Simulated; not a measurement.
# YSb: band-structure calculation

- system: YSb (Fm-3m, 2 atoms in the cell)
- method: DFT PBEsol, scalar-relativistic, plane waves, PAW, no spin polarisation

The structure derives from an entry of the Crystallography Open Database. Figures and captions count atoms from 1; the log counts them from 0 in places.

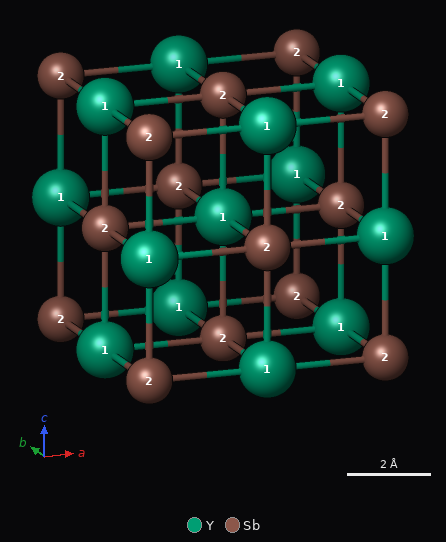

**Figure 1.** The structure as given in the input (ball-and-stick view of the cell 4 times as large as that of the calculation, set on its symmetry axes, seen slightly off an axis; atoms are numbered from 1 in the order of the input).

Key numbers:

```tsv
quantity	value
outcome	converged
space group (tolerance 0.01 Å)	Fm-3m (225)
electrons treated	26
free energy	−10205.5800 eV
Fermi energy	10.340 eV
gap on the k-point mesh	none (metallic)
pressure	0.00 GPa
largest force (length of the vector)	under 0.001 eV/Å
hardware	1 thread of Intel Xeon (Granite Rapids), 32 GiB of memory available, shared host
wall time	14 s
peak memory	0.46 GiB
```

The input:
```yaml
crystal:
  lattice:
    - [0.0, 3.058513545, 3.058513545]
    - [3.058513545, 0.0, 3.058513545]
    - [3.058513545, 3.058513545, 0.0]
  atoms:
    - { symbol: "Y", position: [0.5, 0.5, 0.5] }
    - { symbol: Sb, position: [0.0, 0.0, 0.0] }
basis:
  ecutwfc: 420
kpoints:
  mp_grid: { grid: [12, 12, 12] }
  band_path:
    path:
      - [[0.0, 0.0, 0.0], [0.5, 0.0, 0.5], [0.625, 0.25, 0.625]]
      - [[0.375, 0.375, 0.75], [0.0, 0.0, 0.0], [0.5, 0.5, 0.5], [0.5, 0.25, 0.75], [0.5, 0.0, 0.5]]
    npoints: 14
hamiltonian:
  xc: pbesol
scf:
  occupations: { method: gaussian, width: 0.1 }
  n_extra_bands: 6
output:
  forces: true
  stress: true
  eigenvalues: true
  populations: true
  dos: { projected: true, de: 0.02, nscf_kmesh: { grid: [18, 18, 18] } }
  bader: true
  write_density: true
  write_potential: true
  elf: true
  volumetric_format: npy
```

Run as:
```bash
dft run input.yaml --threads 1 --pin off --max-ram 2560MiB --backend cpu --events-out ev --progress --plain --runs-dir out
```

Output:
```
scf.n_extra_bands = 6 over 13 filled bands (N_el = 26.0): the run solves 19 bands
Engine: dft, x86_64-unknown-linux-gnu
Pseudopotentials: kind: paw
Pseudopotential: Y, paw, valence charge 11, recommended cutoff 420 eV (normal), Y.paw
Pseudopotential: Sb, paw, valence charge 15, recommended cutoff 420 eV (normal), Sb.paw
Functional definition: PBEsol
  exchange = pbesol_x
  correlation = pbesol_c
Crystal: 2 atoms, lattice volume = 57.222 Å³
Basis set: ecut = 420 eV, 1139 PW (Γ), exchange–correlation on 60×60×60 points (8 copies of the dense FFT grid, shifted against one another)
Bands: 19, of which v1, the nominal top of the filled ones, is band 13 counted from 1 (12 counted from 0)
Symmetry: 48 space group operations
Space group: Fm-3m (ITA 225), of the structure as read, at distance tolerance 3.9e-5 Å
k-points: 72 of 1728
Non-local potential: Y, projectors of the file, l = 0: 3, l = 1: 2, l = 2: 2, l = 3: 1
Non-local potential: Sb, projectors of the file, l = 0: 2, l = 1: 2, l = 2: 2, l = 3: 2
PAW form: soft (Blöchl's): semilocal exchange-correlation on the pseudo side does not see the compensation charge
PAW frozen core: Y, regenerated for the run's functional, and the local potential with it (the file was generated under x = pbe(κ = 0.804, μ = 0.2195149727645171), c = pbe(β = 0.06672455060314922))
PAW frozen core: Sb, regenerated for the run's functional, and the local potential with it (the file was generated under x = pbe(κ = 0.804, μ = 0.2195149727645171), c = pbe(β = 0.06672455060314922))
PAW one-centre angular grid: Y, 590 points (default); XC on 64 Gauss nodes
PAW one-centre angular grid: Sb, 590 points (default); XC on 64 Gauss nodes
Initial density: superposition of atomic densities (neutral atoms: chi_scale 0, normalization atom), corrected by the library's trained network
Initial wavefunctions: pseudopotential atomic-orbital guess
Functional: x = pbesol(κ = 0.804, μ = 0.12345679012345678), c = pbesol(β = 0.046)
SCF iter   1: F=—  HF=-10205.582034 eV  |F-HF|=—  |Δ(HF+E_count)|=         —  Δρ=2.29e-3  dr2=2.16e-3  ethr=1.77e-3  ⟨swp⟩=6.0  Hψ=6886  notcnv=0
preconditioner: auto → none  [insulator: Δε(μ)=0.116 eV  Ē_g=7.422 eV  σ=0.100 eV  W_gap=0.54  n_scr=14 (ndim 8)  ℏωp=13.9 eV  f_vac=0.000  D(μ)=0.27/eV (n_scr^D=0)  ε∞_Penn≈4.5]
SCF iter   2: F=—  HF=-10205.580042 eV  |F-HF|=—  |Δ(HF+E_count)|=   1.99e-3  Δρ=1.07e-3  dr2=3.19e-4  ethr=8.29e-6  ⟨swp⟩=2.1  Hψ=2541  notcnv=0
SCF iter   3: F=—  HF=-10205.580061 eV  |F-HF|=—  |Δ(HF+E_count)|=   1.85e-5  Δρ=3.26e-4  dr2=9.76e-5  ethr=1.23e-6  ⟨swp⟩=2.0  Hψ=2139  notcnv=0
SCF iter   4: F=—  HF=-10205.580031 eV  |F-HF|=—  |Δ(HF+E_count)|=   2.92e-5  Δρ=1.40e-4  dr2=5.09e-6  ethr=3.75e-7  ⟨swp⟩=3.0  Hψ=2171  notcnv=0
SCF iter   5: F=—  HF=-10205.580034 eV  |F-HF|=—  |Δ(HF+E_count)|=   2.29e-6  Δρ=4.01e-5  dr2=5.14e-7  ethr=1.96e-8  ⟨swp⟩=2.5  Hψ=2293  notcnv=0
SCF iter   6: F=-10205.580034 eV  HF=-10205.580034 eV  |F-HF|=5.89e-9  |Δ(HF+E_count)|=   1.31e-7  Δρ=5.60e-6  dr2=8.68e-9  ethr=3.85e-10  ⟨swp⟩=12.2  Hψ=9058  notcnv=0
SCF 1 converged in 6 iterations: F = -10205.580034 eV  dr2 = 8.68e-9
  greatest PAW one-centre occupation: 0.996 electrons in one spin orbital (limit 2), on the Sb atom at site 1 (counted from 0), in its partial waves of l = 2
```

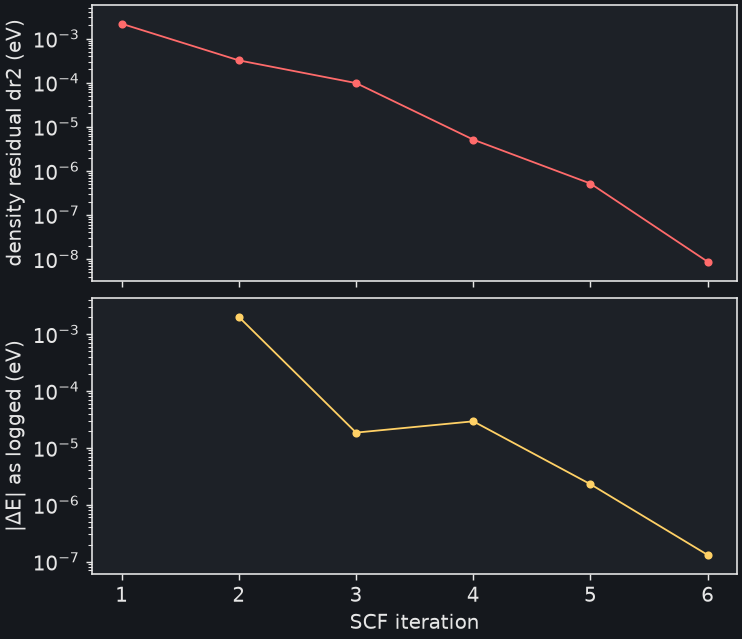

**Figure 2.** Convergence of the self-consistent field: density residual dr2 and size of the energy change against the SCF iteration. The residual falls at every step.

```
NSCF: frozen V_eff on 86 k-points
NSCF: frozen V_eff on 195 k-points
SCF converged after 6 iterations
Free energy (F): -10205.580034 eV
Harris-Foulkes:  -10205.580034 eV  (|F-HF|=5.89e-9)
Internal energy: -10205.578692 eV  (E = F + TS)
E sigma→0 (E₀):  -10205.579363 eV
Entropy (-TS):   -0.001342 eV (-0.671 meV/atom)
Fermi energy:    10.339529 eV
--- Per-component energies (eV) ---
  E_band       = -261.776631
  E_kinetic    = 514.760705
  E_local      = -2178.593961  (includes V_loc(G=0)·N_el)
  E_nonlocal   = 416.585079
  E_hartree    = 917.080067
  E_xc         = -310.648313
  E_vxc        = -296.804765  (∫ρ·V_xc dr)
  E_paw        = -7274.805309  (= ΣΔE_a)
  E_vpaw       = -551.887584  (= ΣTr[D̂ρ^β])
  E_aug_tail   = 0.000001  (compensation charges beyond the density's cutoff)
  E_ewald      = -2290.437590
  E_core_change = 0.480630  (= ΣΔE_core)
  E_smearing   = -0.001342  (= −TS)
  E_closure    = 0.000000  (closes the sum)
  Σ components = -10205.580034   (vs F -10205.580034, Δ=0.00e0)
--- Forces (eV/Å), atoms counted from 1 ---
  atom   1  Y      0.00000000     0.00000000     0.00000000
  atom   2  Sb    -0.00000000     0.00000000     0.00000000
  max |Σ_I F_I| component: 2.38e-29 eV/Å
--- Stress (GPa, compression-positive) ---
       -0.002260      -0.000000      -0.000000
       -0.000000      -0.002260      -0.000000
        0.000000       0.000000      -0.002260
  P = ⅓ Tr σ = -0.0023 GPa (-0.023 kbar)
--- Band table (eV; the first three rows and the last of 72) ---
  k-point 0: bands = ["-32.2957", "-17.6060", "-17.6060", "-17.5694", "-17.5694", "-17.5694", "-12.2956", "-12.2956", "-12.2956", "0.3442", "11.1446", "11.1446", "11.1446", "11.4218", "11.4218", "11.4218", "12.0906", "12.0906", "14.4937"]
  k-point 1: bands = ["-32.2953", "-17.6066", "-17.6066", "-17.5694", "-17.5692", "-17.5692", "-12.3038", "-12.2948", "-12.2948", "0.4215", "10.2781", "10.5686", "10.5686", "11.5839", "11.5839", "11.8260", "12.7035", "12.7035", "14.9877"]
  k-point 2: bands = ["-32.2942", "-17.6081", "-17.6081", "-17.5693", "-17.5686", "-17.5686", "-12.3260", "-12.2929", "-12.2929", "0.6447", "9.1103", "9.8643", "9.8643", "11.8321", "11.8321", "12.0239", "13.7416", "13.7416", "15.9942"]
  k-point 71: bands = ["-32.2881", "-17.6101", "-17.6030", "-17.5674", "-17.5674", "-17.5628", "-12.3630", "-12.3630", "-12.3253", "1.7866", "7.8792", "7.8792", "8.0607", "12.7259", "12.7259", "13.2301", "14.0260", "14.5282", "18.2295"]
--- Löwdin populations: 2 sites ---
  site symbol       q [e]
     0      Y     10.6164
     1     Sb     15.3354
  spilling = 0.001856 (of n_electrons = 26.000000)
--- Bader charges: 2 sites ---
  site symbol  charge [e]  shift [e]
     0      Y      1.5827     0.0000
     1     Sb     -1.5827     0.0000
  estimated error of the sums over rays = 4.3e-4 e
```

File bader_charges.tsv:
```
# site	symbol	x_ang	y_ang	z_ang	partial_charge_e	electrons	volume_ang3	relative_density_drop	shared_charge_e	partial_wave_shift_e
# quadrature_error_electrons = 4.3e-4
0	Y	3.0585	3.0585	3.0585	1.58270	37.41730	17.28	-	1.58270	0.00000
1	Sb	0.0000	0.0000	0.0000	-1.58270	52.58270	39.94	-	-1.58270	0.00000
```

File populations.tsv:
```
# site	symbol	l	j	q
# orbitals = lowdin
# n_electrons = 26.000000
# spilling = 0.001856
0	Y	0_4S	-	1.974372
0	Y	0_5S	-	0.484605
0	Y	1_4P	-	5.988275
0	Y	2_4D	-	2.169122
1	Sb	0_5S	-	1.516336
1	Sb	1_5P	-	3.828201
1	Sb	2_4D	-	9.990822
```

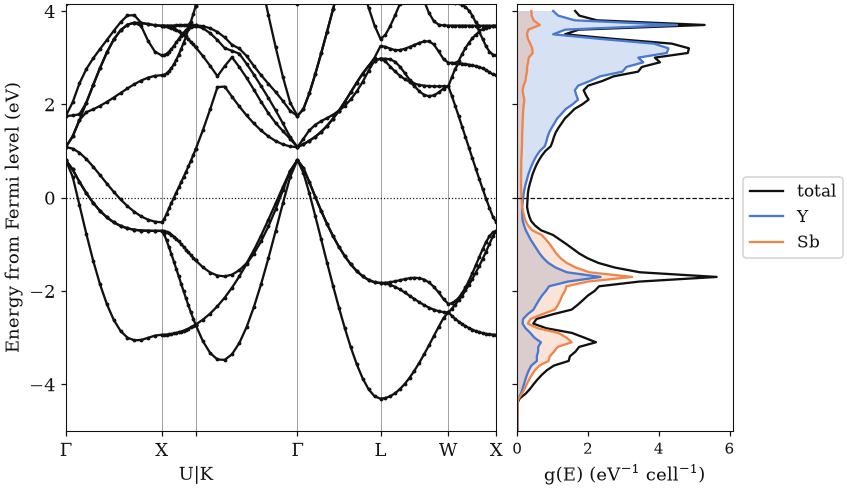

**Figure 3.** Band structure along Γ–X–U|K–Γ–L–W–X and density of states (projected on Löwdin-orthogonalised atomic shells), with energies from the Fermi level. Bands cross the Fermi level: a metal at this level of theory.

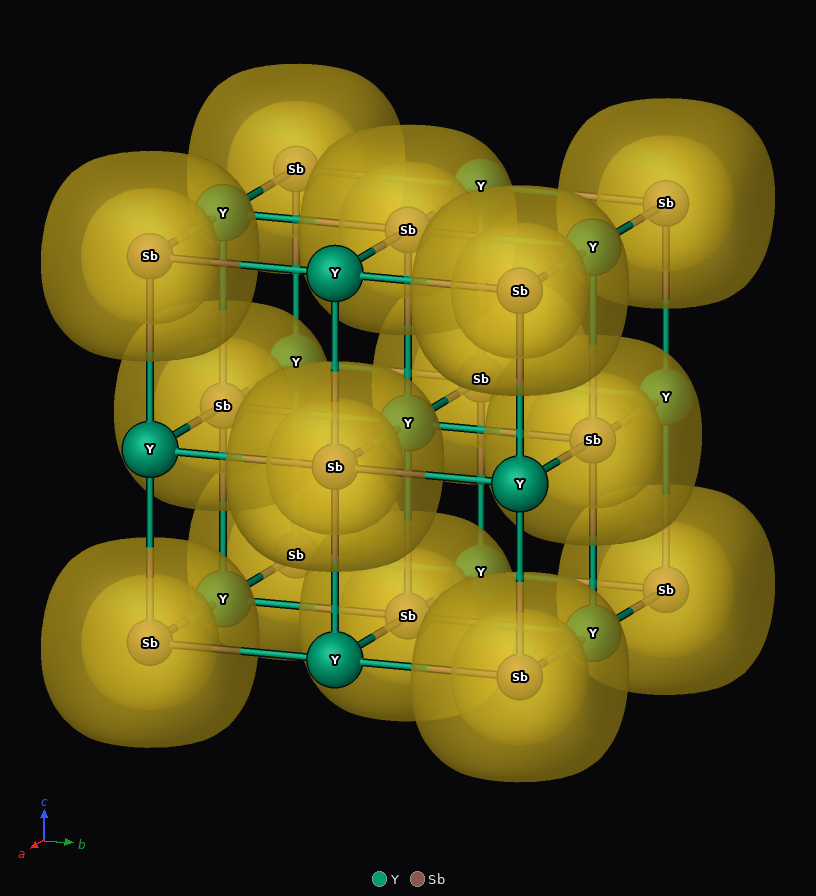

**Figure 4.** Isosurface of the electron localisation function at 0.45 (yellow), seen slightly off an axis. Only the valence region is drawn (cores and ρ < 0.01 e/Å³ removed). Sticks mark near contacts. The outline is the cell set on symmetry axes. Along the contacts the grid gives the following. Y–Sb (3.06 Å): the ELF is about 0.45 at the midpoint (no localised pair between them). In a PAW calculation such maps are meaningful between the atoms, not at the nuclei.

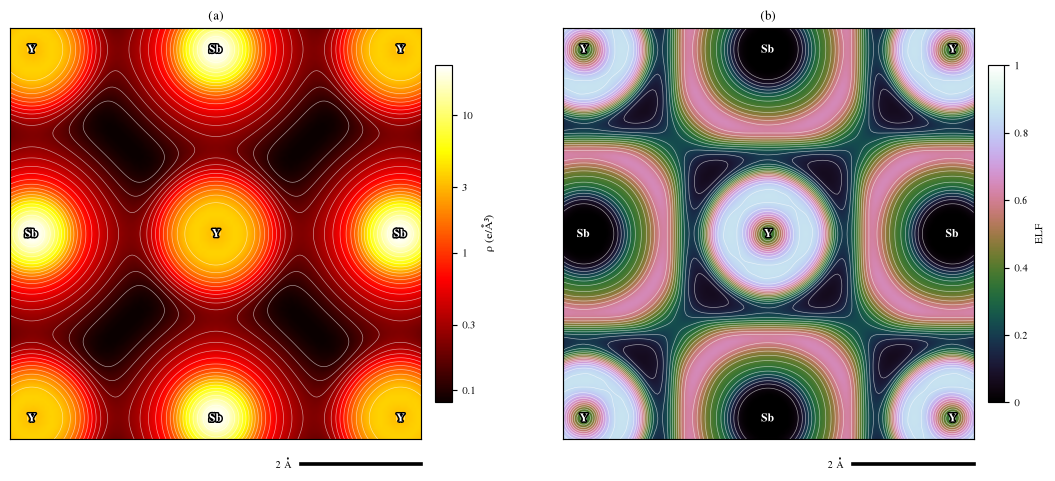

**Figure 5.** (a) valence electron density; (b) electron localisation function on the (001) plane of the conventional cell. Atoms in the plane: Y and Sb. Y–Sb (3.06 Å): the density is about 0.23 e/Å³ at the midpoint; the ELF is about 0.45 at the midpoint; no shared electron pair. Away from the nuclei the density in this plane falls to 0.08 e/Å³ at its lowest. The strong features right at Y lie inside the PAW spheres (semicore, d or f shells) and say nothing about bonding.
